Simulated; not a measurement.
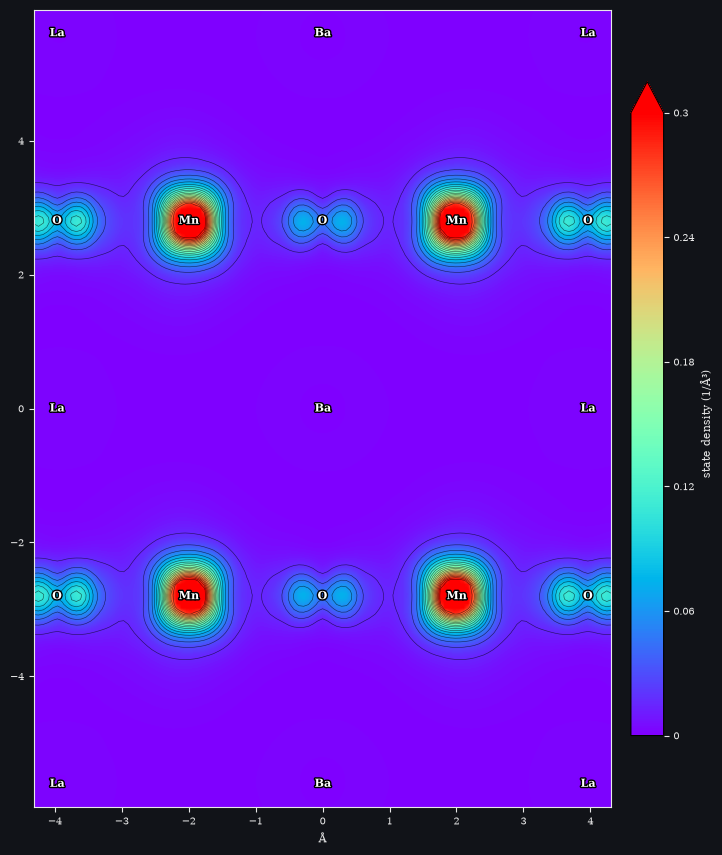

Figure. BaLaMn2O6. Density of the Kohn–Sham states from −6.4 to −4.2 eV about the Fermi level (the lower third of the occupied valence band), scaled to one electron a cell: a map on the (110) plane of the conventional cell.

Space group P4/mmm; spin-polarised. Net moment 7.0 μB in the 10-atom cell of the calculation; other magnetic orders weren't tried. Effective Hubbard U: 3.9 eV on Mn d. The cell comes from a database of computed structures, not from a measurement.

Level of theory: DFT PBE+U, scalar-relativistic, plane waves, PAW.

In a PAW calculation such maps are meaningful between the atoms, not at the nuclei.

The calculation's input:

```
crystal:
  lattice:
    - [3.964696, 0.0, 0.0]
    - [0.0, 3.964696, 0.0]
    - [0.0, 0.0, 7.931052]
  atoms:
    - { symbol: Ba, position: [0.0, 0.0, 0.0], spin: 0.01 }
    - { symbol: La, position: [0.0, 0.0, 0.5], spin: 0.02 }
    - { symbol: Mn, position: [0.5, 0.5, 0.747851], spin: 3.26 }
    - { symbol: Mn, position: [0.5, 0.5, 0.252149], spin: 3.26 }
    - { symbol: O, position: [0.0, 0.5, 0.72827], spin: -0.09 }
    - { symbol: O, position: [0.5, 0.0, 0.72827], spin: -0.09 }
    - { symbol: O, position: [0.0, 0.5, 0.27173], spin: -0.09 }
    - { symbol: O, position: [0.5, 0.0, 0.27173], spin: -0.09 }
    - { symbol: O, position: [0.5, 0.5, 0.0], spin: -0.06 }
    - { symbol: O, position: [0.5, 0.5, 0.5], spin: -0.11 }
magnetization:
  spin_polarized: true
basis:
  ecutwfc: 420
  fft_grid_basis: typed
kpoints:
  mp_grid: { grid: [6, 6, 4] }
hamiltonian:
  xc: pbe
  hubbard: { sites: [{ species: Mn, l: d, u_eff: 3.9 }] }
scf:
  occupations: { method: gaussian, width: 0.05 }
  n_extra_bands: 15
output:
  forces: true
  stress: false
  eigenvalues: true
  bader: false
  write_density: false
  volumetric_format: npy
  populations: true
  band_densities:
    - { e_range: [-0.25, 0.25] }
    - { e_range: [-1.2, 0.0] }
    - { e_range: [0.0, 1.2] }
    - { e_range: [-6.38, -4.24] }
    - { e_range: [-4.24, -2.12] }
    - { e_range: [-11.23, -10.31] }
    - { e_range: [-14.84, -13.93] }
  dos:
    e_range: [-30, 8]
    de: 0.02
    method: { smearing: { sigma: 0.03, scheme: gaussian } }
    projected: { site_lists: { Ba: [Ba], La: [La], Mn: [Mn], O: [O] } }
checkpoint:
  read: start.run
  write: ck
  compress: false
  write_wavefunctions: false
  write_every: 100000
```

Run with:

```sh
dft run input.yaml --threads 2 --pin off --max-ram 4096MiB --backend cpu --events-out ev --progress --plain --runs-dir out
```

The picture shows the conventional cell (a = 3.96 Å, b = 3.96 Å, c = 7.93 Å, α = 90.00°, β = 90.00°, γ = 90.00°).

### Which atoms and orbitals make up these states?

Projected on a minimal set of atomic orbitals (Löwdin), they are Mn 3d (50 %) and O 2p (45 %).
- In space (atomic cells sized by Bader volumes) the density divides as O about 50 %, Mn about 45 %, Ba little and La little.
- It nearly vanishes midway along the shortest La–O contact.
- Its net spin polarisation is +64 % (up less down).
- Little of the density lies between the atoms' surroundings.

Of two timed runs behind this (inputs of 10 atoms), the shorter needed 20 s of wall time and the longer 90 s, on 2 threads of Arm Neoverse V1. The hosts were shared, so the times are rough. The program was a development build.
